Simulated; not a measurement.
Here is a crystal structure:

```xyz
12
Lattice="3.7996 0.0000 0.0000 0.0000 3.7996 0.0000 0.0000 0.0000 9.6958" Properties=species:S:1:pos:R:3 pbc="T T T"
Ti    0.0000    0.0000    0.0000
Ti    0.0000    1.8998    2.4240
O     0.0000    0.0000    2.0023
O     0.0000    1.8998    4.4262
O     0.0000    1.8998    0.4217
O     1.8998    1.8998    2.8456
Ti    1.8998    1.8998    4.8479
Ti    1.8998    0.0000    7.2719
O     1.8998    1.8998    6.8502
O     1.8998    0.0000    9.2742
O     1.8998    0.0000    5.2696
O     0.0000    0.0000    7.6936
```

Before looking at a picture, describe the arrangement of atoms.

Answer. Its composition is TiO₂. Symmetry: I4_1/amd (No. 141), body-centred tetragonal lattice. Among the common structure types it is anatase. Atoms per cell: 12 (4 Ti, 8 O). Each Ti is bonded to six O at 1.95 to 2.00 Å. O is coordinated by three Ti at 1.95 to 2.00 Å. Not all metal-metal contacts are counted. The bonds build a three-dimensional framework.

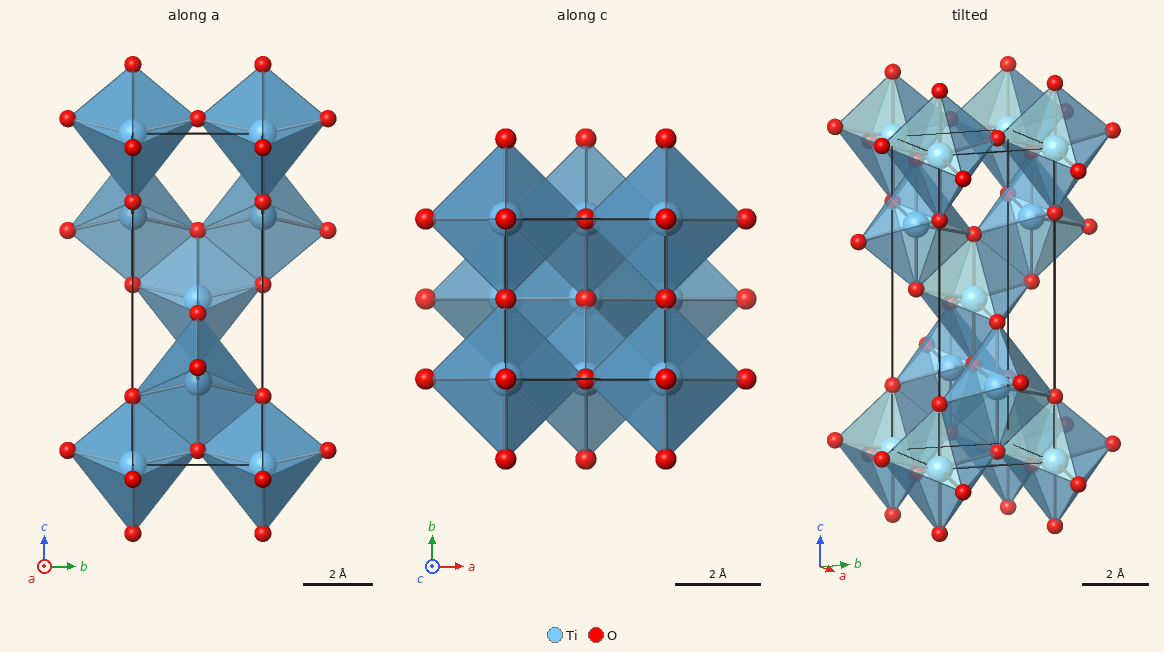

Figure: polyhedral view along the a axis, along the c axis and slightly off an axis. One conventional unit cell is framed, with atoms on its boundary repeated. Some atoms of the next cells are drawn as well. Colours: titanium blue, oxygen red.

Origin of the cell: a structure as deposited in the Crystallography Open Database. Earlier steps of the study may have refined or changed the cell and positions. It was the input of a calculation with the program.

Run time: a run of the PBE single point behind this (6 atoms in its input) took 3.2 min (wall time) on one thread of Intel Xeon Platinum 8259CL (Skylake/Cascade Lake), with a peak memory of 0.72 GiB. Command: `dft run input.yaml --threads 1 --pin off --max-ram 2560MiB --backend cpu --events-out ev --progress --plain --runs-dir out`. The host was shared, so the time is rough. The program was a development build.
